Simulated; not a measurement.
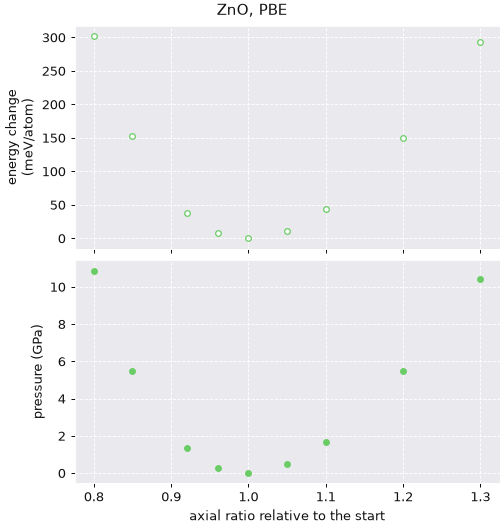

Plotted: energy change and pressure against relative axial ratio for ZnO, space group P6_3mc (No. 186).

Structure:
```xyz
4
Lattice="3.2795 0.0000 0.0000 -1.6397 2.8401 0.0000 0.0000 0.0000 5.2931" Properties=species:S:1:pos:R:3 pbc="T T T"
Zn    0.0000    1.8934    0.0080
Zn    1.6397    0.9467    2.6545
O     0.0000    1.8934    2.0146
O     1.6397    0.9467    4.6611
```

How it was computed, with an electronic-structure code: deformation of a crystal at fixed volume, lengths along the axis scaled against those across it, fractional coordinates fixed, by plane-wave density functional theory with PAW datasets, free energies less that of the undisturbed cell, pressure positive in compression; scalar-relativistic. Level: PBE, no spin polarisation.

wave cutoff 420 eV; k mesh 12×12×6; occupations Gaussian; smearing width 0.05 eV; k shift (0, 0, 0) (mesh steps); start relaxed; path axial; axis direction (0, 0, 1) (Cartesian unit vector).

Q: At which relative axial ratio is the energy change least?

A: The lowest computed point is at relative axial ratio 1.00 (0 meV/atom), and no other minimum shows.

Q: Read off the course of the pressure.

A: It goes from 10.9 GPa at relative axial ratio 0.80 to 10.4 GPa at 1.30, not monotonically, with a low of 0.0 GPa at 1.00.

Keep in mind: gap closes along the scan on a mesh chosen for the insulator; the atomic fractions, and in a volume scan the shape, are frozen while scaling, which makes layered, chain and framework solids too stiff.

Timing: 9 of the runs behind this (PBE single point; inputs of 4 atoms) needed 5.1 to 7.4 s of wall time each (median 5.7 s), on one thread of Intel Xeon Platinum 8488C (Sapphire Rapids). Launch command: `dft run input.yaml --threads 1 --pin off --max-ram 2560MiB --backend cpu --events-out ev --progress --plain --runs-dir out`. The hosts were shared with other jobs. The program was a development build.
